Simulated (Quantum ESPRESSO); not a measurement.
Na: density-of-states run (part 2 of 2)

Na (Im-3m, 1 atom in the cell); Kohn-Sham DFT of a periodic cell, BLYP, SSSP 1.3 efficiency PBE, no spin polarisation (Quantum ESPRESSO 7.5); cutoff 748.31 eV, 9×9×9 k-mesh, fermi-dirac of 0.1 eV. The structure derives from an entry of the Crystallography Open Database.

Geometry of the input (Å; fractional positions):
```
2.1410  2.1410  2.1410
-2.1410  2.1410  2.1410
-2.1410  -2.1410  2.1410
Na 0.0000  0.0000  0.0000
```

Output, continued:
```
          k = 0.0000 0.0000 0.2222 (  1833 PWs)   bands (ev):

   -51.5926 -23.5363 -23.5344 -23.5344  -0.9781  10.8214  10.8214  11.2764
    12.3629  13.4807

          k = 0.0000-0.1111 0.3333 (  1820 PWs)   bands (ev):

   -51.5922 -23.5438 -23.5374 -23.5348  -0.3574   8.3905   9.7474  10.6178
    12.1352  12.9787

          k = 0.0000-0.2222 0.4444 (  1827 PWs)   bands (ev):

   -51.5917 -23.5530 -23.5408 -23.5346   0.6631   5.9645   9.0254   9.9337
    12.3240  12.7802

          k = 0.0000-0.3333 0.5556 (  1822 PWs)   bands (ev):

   -51.5914 -23.5590 -23.5430 -23.5345   2.0615   3.8565   8.6632   9.5583
    11.9815  13.0107

          k =-0.1111-0.1111 0.4444 (  1825 PWs)   bands (ev):

   -51.5917 -23.5498 -23.5408 -23.5365   0.4604   7.2390   7.7587  10.6807
    11.4957  12.6300

          k =-0.1111-0.2222 0.5556 (  1821 PWs)   bands (ev):

   -51.5913 -23.5556 -23.5446 -23.5367   1.6668   5.1871   6.9871  10.4395
    11.9621  12.3867

          k =-0.1111 0.6667-0.3333 (  1818 PWs)   bands (ev):

   -51.5912 -23.5579 -23.5461 -23.5367   3.0957   3.4157   6.7851  10.2805
    11.8797  13.3527

          k =-0.2222 0.2222 0.2222 (  1829 PWs)   bands (ev):

   -51.5921 -23.5484 -23.5347 -23.5347  -0.1520   8.3676   8.3676   9.3087
    14.8188  14.8189

          k =-0.2222 0.7778-0.3333 (  1825 PWs)   bands (ev):

   -51.5911 -23.5552 -23.5499 -23.5373   3.0342   4.5942   5.1253  11.4456
    11.6542  12.1350

          k =-0.3333 0.3333 0.2222 (  1830 PWs)   bands (ev):

   -51.5917 -23.5541 -23.5392 -23.5350   0.8650   6.1225   7.6064   8.3825
    14.5149  14.8011

          k = 0.5556-0.5556 0.2222 (  1822 PWs)   bands (ev):

   -51.5915 -23.5569 -23.5430 -23.5352   2.2574   4.0451   7.2259   7.9771
    14.1683  14.5732

          k = 0.5556-0.6667 0.3333 (  1823 PWs)   bands (ev):

   -51.5915 -23.5547 -23.5427 -23.5373   2.0621   5.3438   5.8237   7.5328
    15.5648  15.9319

          k = 0.4444-0.5556 0.3333 (  1811 PWs)   bands (ev):

   -51.5914 -23.5530 -23.5464 -23.5379   3.4676   3.7917   5.4448   7.3157
    15.5975  16.7496

          k = 0.0000 0.0000 0.4444 (  1813 PWs)   bands (ev):

   -51.5918 -23.5448 -23.5405 -23.5405   0.2570   8.6732   8.6732   8.8607
    10.2926  14.6811

          k = 0.0000-0.1111 0.5556 (  1820 PWs)   bands (ev):

   -51.5913 -23.5516 -23.5440 -23.5412   1.2676   6.5024   7.9571   8.6563
    10.3332  14.4853

          k = 0.0000-0.2222 0.6667 (  1828 PWs)   bands (ev):

   -51.5910 -23.5568 -23.5463 -23.5408   2.6505   4.4367   7.5995   8.3311
    11.4304  13.1694

          k =-0.1111-0.1111 0.6667 (  1827 PWs)   bands (ev):

   -51.5909 -23.5543 -23.5483 -23.5425   2.4576   5.7272   6.2520   9.1524
     9.9765  12.9962

          k =-0.1111 0.7778-0.2222 (  1824 PWs)   bands (ev):

   -51.5908 -23.5555 -23.5505 -23.5425   3.8444   4.1962   5.8636   9.2535
    10.6824  11.6735

          k = 0.5556-0.5556 0.4444 (  1814 PWs)   bands (ev):

   -51.5914 -23.5506 -23.5434 -23.5434   3.4117   4.9663   4.9663   5.9243
    17.8856  17.8867

          k = 0.0000 0.0000 0.6667 (  1830 PWs)   bands (ev):

   -51.5909 -23.5509 -23.5476 -23.5476   2.2619   7.2456   7.2456   7.2457
     8.6628  12.8372

          k = 0.0000-0.1111 0.7778 (  1825 PWs)   bands (ev):

   -51.5906 -23.5544 -23.5500 -23.5480   3.6188   5.3690   6.8908   7.4344
     9.0472  10.9718

          k =-0.1111 0.8889-0.1111 (  1839 PWs)   bands (ev):

   -51.5904 -23.5533 -23.5533 -23.5486   4.9729   4.9729   5.6569   8.3909
     8.3909   9.8500

          k = 0.0000 0.0000 0.8889 (  1854 PWs)   bands (ev):

   -51.5903 -23.5530 -23.5524 -23.5524   4.9366   6.4375   6.5374   6.5374
     7.4830   9.1973

     the Fermi energy is     1.7867 ev

!    total energy              =     -95.32113823 Ry
     estimated scf accuracy    <          3.0E-11 Ry
     smearing contrib. (-TS)   =      -0.00099378 Ry
     internal energy E=F+TS    =     -95.32014445 Ry

     The total energy is F=E-TS. E is the sum of the following terms:
     one-electron contribution =     -89.80487047 Ry
     hartree contribution      =      45.18576334 Ry
     xc contribution           =     -14.27185658 Ry
     ewald contribution        =     -36.42918074 Ry

     convergence has been achieved in   8 iterations

     Forces acting on atoms (cartesian axes, Ry/au):

     atom    1 type  1   force =     0.00000000    0.00000000    0.00000000

     Total force =     0.000000     Total SCF correction =     0.000000

     Computing stress (Cartesian axis) and pressure

          total   stress  (Ry/bohr**3)                   (kbar)     P=       -3.42
  -0.00002326  -0.00000000   0.00000000           -3.42       -0.00        0.00
  -0.00000000  -0.00002326  -0.00000000           -0.00       -3.42       -0.00
   0.00000000  -0.00000000  -0.00002326            0.00       -0.00       -3.42

=------------------------------------------------------------------------------=
   JOB DONE.
=------------------------------------------------------------------------------=
```

File nscf.out:
```
This program is part of the open-source Quantum ESPRESSO suite
     for quantum simulation of materials; please cite
         "P. Giannozzi et al., J. Phys.:Condens. Matter 21 395502 (2009);
         "P. Giannozzi et al., J. Phys.:Condens. Matter 29 465901 (2017);
         "P. Giannozzi et al., J. Chem. Phys. 152 154105 (2020);
          URL
     in publications or presentations arising from this work. More details at

     IMPORTANT: XC functional enforced from input :
     Exchange-correlation= BLYP
                           (   1   3   1   3   0   0   0)
     Any further DFT definition will be discarded
     Please, verify this is what you really want

     Atomic positions and unit cell read from directory:
     ./tmp/pwscf.save/

     [opt_tetra]  Optimized tetrahedron method is used.

     G-vector sticks info
     --------------------
     sticks:   dense  smooth     PW     G-vecs:    dense   smooth      PW
     Sum        1621     809    249                41235    14627    2491

     Using Slab Decomposition

     bravais-lattice index     =            3
     lattice parameter (alat)  =       8.0918  a.u.
     unit-cell volume          =     264.9150 (a.u.)^3
     number of atoms/cell      =            1
     number of atomic types    =            1
     number of electrons       =         9.00
     number of Kohn-Sham states=           10
     kinetic-energy cutoff     =      55.0000  Ry
     charge density cutoff     =     440.0000  Ry
     Exchange-correlation= BLYP
                           (   1   3   1   3   0   0   0)

     celldm(1)=   8.091807  celldm(2)=   0.000000  celldm(3)=   0.000000
     celldm(4)=   0.000000  celldm(5)=   0.000000  celldm(6)=   0.000000

     crystal axes: (cart. coord. in units of alat)
               a(1) = (   0.500000   0.500000   0.500000 )
               a(2) = (  -0.500000   0.500000   0.500000 )
               a(3) = (  -0.500000  -0.500000   0.500000 )

     reciprocal axes: (cart. coord. in units 2 pi/alat)
               b(1) = (  1.000000  0.000000  1.000000 )
               b(2) = ( -1.000000  1.000000  0.000000 )
               b(3) = (  0.000000 -1.000000  1.000000 )

     PseudoPot. # 1 for Na read from file:
     na_pbe_v1.5.uspp.F.UPF
     Pseudo is Ultrasoft, Zval =  9.0
     Generated by new atomic code, or converted to UPF format
     Using radial grid of  819 points,  5 beta functions with:
                l(1) =   0
                l(2) =   0
                l(3) =   1
                l(4) =   1
                l(5) =   2
     Q(r) pseudized with  8 coefficients,  rinner =    1.250   1.250   1.250
                                                       1.250   1.250

     atomic species   valence    mass     pseudopotential
     Na                9.00    22.98980     Na( 1.00)

     48 Sym. Ops., with inversion, found

   Cartesian axes

     site n.     atom                  positions (alat units)
         1        Na     tau(   1) = (   0.0000000   0.0000000   0.0000000  )

     number of k points=   104 (tetrahedron method)

     Number of k-points >= 100: set verbosity='high' to print them.

     Dense  grid:    41235 G-vectors     FFT dimensions: (  48,  48,  48)

     Smooth grid:    14627 G-vectors     FFT dimensions: (  36,  36,  36)

     The potential is recalculated from file :
     ./tmp/pwscf.save/charge-density

     Starting wfcs are    5 randomized atomic wfcs +    5 random wfcs

     Band Structure Calculation
     Davidson diagonalization with overlap

     ethr =  1.11E-10,  avg # of iterations = 28.2

     End of band structure calculation

     Number of k-points >= 100: set verbosity='high' to print the bands.

     the Fermi energy is     1.7980 ev
     (compare with:     1.7867 eV, computed in scf)

=------------------------------------------------------------------------------=
   JOB DONE.
=------------------------------------------------------------------------------=
```

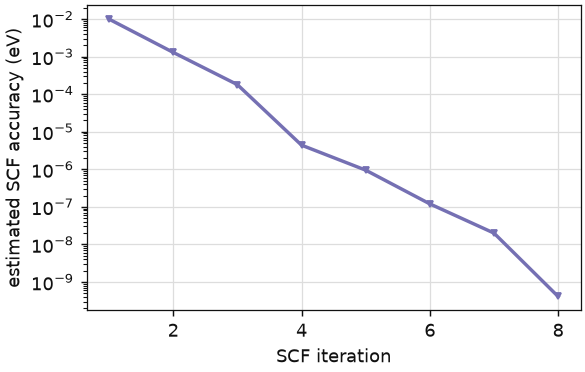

Figure 1. Convergence of the self-consistent field: estimated SCF accuracy against the iteration. The field takes 8 iterations in all.

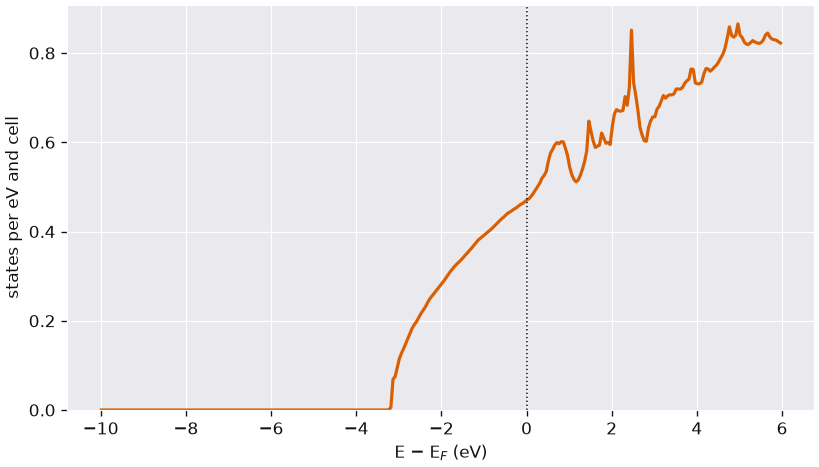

Figure 2. Density of states from the levels on the mesh of the run, whose fine structure reflects that mesh, with energies from the Fermi level of the run. At the top of the window the curve may fall because the computed bands end.

Timing: the Quantum ESPRESSO run behind this needed 32 s of wall time on one thread of AMD EPYC 7B13 (Zen 3). The host was shared, so the time is rough.
